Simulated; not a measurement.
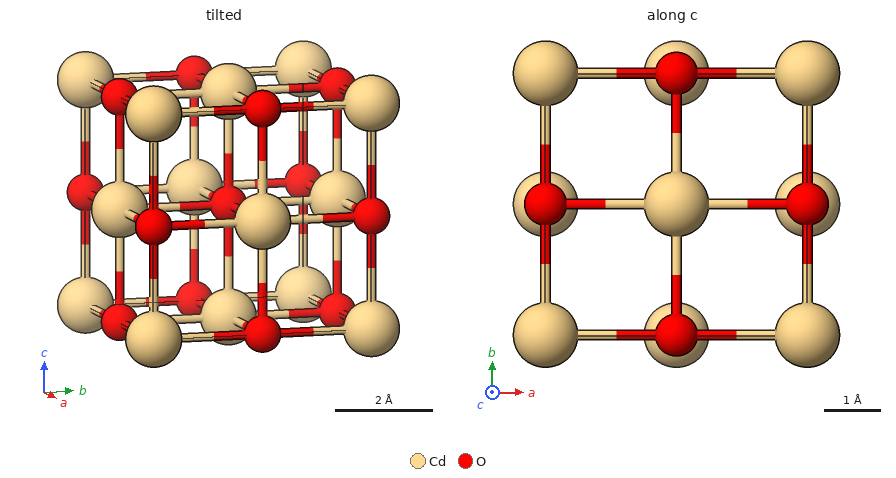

Structure drawing (ball-and-stick), viewed slightly off an axis and along the c axis. Lines trace the edges of the conventional unit cell.

Bonds shown: Cd–O up to 2.73 Å (cut-off distances).

Q: Count the atoms and give the formula.

A: CdO. The cell holds 4 Cd, 4 O, counting shared atoms by their share.

Q: What lattice type does the structure have?

A: Face-centred cubic.

Q: Determine the space group.

A: Fm-3m (No. 225), with Cd on 4a and O on 4b.

Q: Which known structure type is this?

A: Rock salt (NaCl type).

Q: Describe the environment of the O atoms.

A: Each O has six Cd in an octahedral arrangement at about 2.4 Å.

Q: How far does the bonding extend?

A: The bonds build a three-dimensional framework.

Starting structure: a structure listed in the Materials Project. The atoms were relaxed in a fixed cell with DFT LDA, scalar-relativistic, plane waves, PAW.

The LDA relaxation behind this (2 atoms in its input) took 1.3 s on one thread (processor not recorded). The command was `dft run input.yaml --threads 1 --pin off --max-ram 1331MiB --backend cpu --events-out ev --progress --plain --runs-dir out`. The program was a development build.
